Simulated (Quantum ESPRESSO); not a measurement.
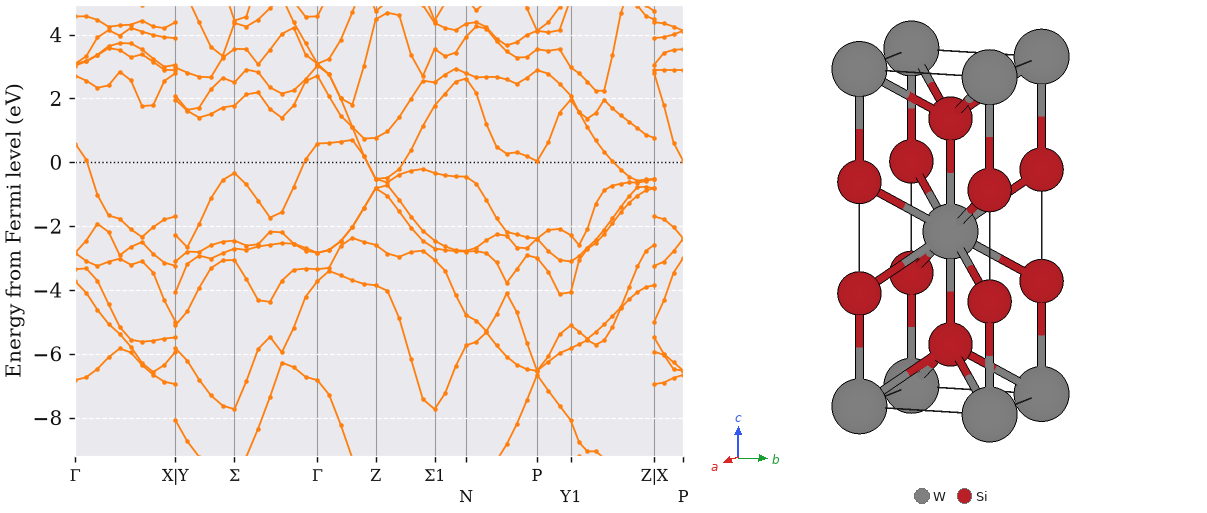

Band structure of WSi2, space group I4/mmm, 3 atoms in the primitive cell (a = 3.214 Å, c = 7.830 Å (tetragonal axes)), beside the structure. Computed with Quantum ESPRESSO 7.5: LDA, GBRV 1.5 LDA, no spin polarisation, no spin-orbit coupling, 12×12×12 k mesh, 762 eV cutoff, Fermi-Dirac smearing of 0.05 eV. Energies are counted from the Fermi level. The path has few k points, so lines between them are rough.

A metal: bands cross the Fermi level along this path. At Σ the nearest levels lie 0.34 eV below and 1.77 eV above the Fermi level.

Spin-orbit coupling is left out, which matters for W. The cell is at −6 GPa in this functional. Bands are joined in order of energy, so crossings between the computed points show as kinks or gaps. In reduced coordinates of the cell that was run, X is (0, 0, 0.5), Y is (−0.084, 0.084, 0.5), Σ is (−0.292, 0.292, 0.292), Z is (0.5, 0.5, −0.5), Σ1 is (0.292, 0.708, −0.292), N is (0, 0.5, 0), P is (0.25, 0.25, 0.25) and Y1 is (0.5, 0.5, −0.084).

Timing: the LDA band structure behind this (3 atoms in its input) took 68 s (wall time) on 2 MPI ranks of Intel Xeon 6975P-C (Granite Rapids). The host was shared with other jobs.
